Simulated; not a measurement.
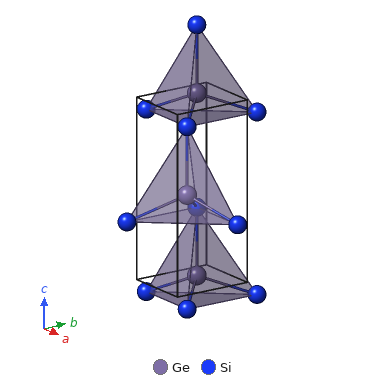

System: SiGe, space group P6_3mc (No. 186). The picture shows the conventional cell.

Structure:
```xyz
4
Lattice="3.9045 0.0000 0.0000 -1.9522 3.3814 0.0000 0.0000 0.0000 6.4508" Properties=species:S:1:pos:R:3 pbc="T T T"
Ge    0.0000    2.2542    0.0025
Ge    1.9522    1.1271    3.2279
Si    0.0000    2.2542    2.4165
Si    1.9522    1.1271    5.6419
```

How it was computed, with an electronic-structure code: plane-wave DFT, no spin polarisation; energies at scaled volumes of the given cell, shape and fractions fixed, counted from the fit's minimum, third-order Birch-Murnaghan fit. Level: LDA.

- k mesh: 8×8×4
- occupations: Fermi–Dirac
- smearing width: 0.05 eV
- potentials: built-in PAW
- wave cutoff: 420 eV
- density cutoff: 1680 eV

Predict the energy and pressure against volume. The volume takes the values 20.01, 20.44, 20.87, 21.29, 21.72, 22.14, 22.57 Å³/atom.

A third-order Birch–Murnaghan fit gives V0 = 20.74 Å³/atom, B0 = 85 GPa and B′ = 4.6. The energy is 7.13 meV/atom at volume 20.01 Å³/atom and 36.70 meV/atom at 22.57 Å³/atom; the lowest computed point is at volume 20.87 Å³/atom (0.21 meV/atom), in a single well. The pressure falls from 3.27 GPa at volume 20.01 Å³/atom to −5.93 GPa at 22.57 Å³/atom, and changes sign near 20.74 Å³/atom.

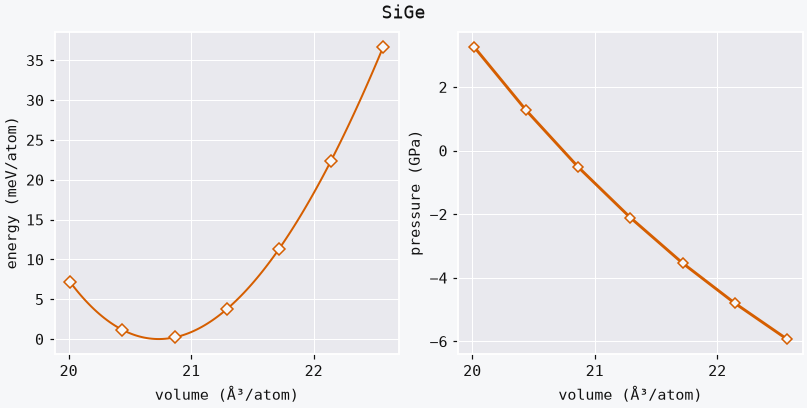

Limits of the calculation: the atomic fractions, and in a volume scan the shape, are frozen while scaling, which makes layered, chain and framework solids too stiff.

A run of the LDA equation of state behind this (4 atoms in its input) took 34 s of wall time on 2 threads of Arm Neoverse N1. The host was shared, and the program was a development build.
